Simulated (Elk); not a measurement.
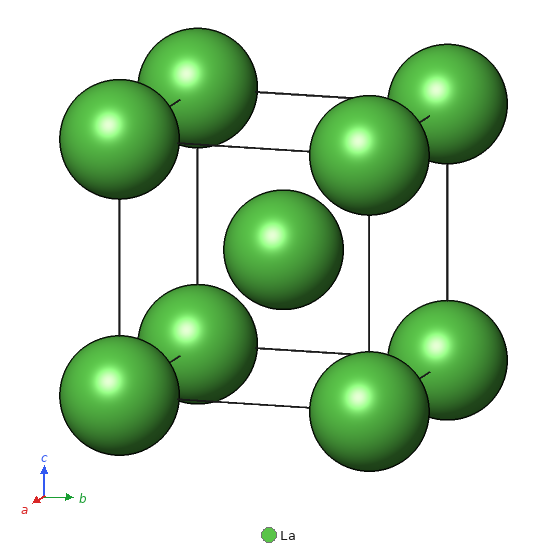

A spheres-only rendering, viewed slightly off an axis. The box is the conventional unit cell; atoms on or close to its faces, edges and corners are drawn wherever they repeat.

The lattice constants are a = 4.205 Å, b = 4.205 Å, c = 4.205 Å, α = 90.00°, β = 90.00°, γ = 90.00°.

### What is the number of atoms per cell?

2 (lanthanum), counting shared atoms by their share.

### Which Bravais lattice does it have?

Body-centred cubic.

### Determine the space group.

Im-3m (No. 229), with La on 2a.

### Which textbook structure type do you recognise?

Body-centred cubic (W type).

The model was built from a structure listed in the Materials Project. The cell was then strained or its atoms displaced on purpose. An electronic-structure calculation with Elk was run on it.

The Elk run behind this took 16 s of wall time on one thread (processor not recorded).
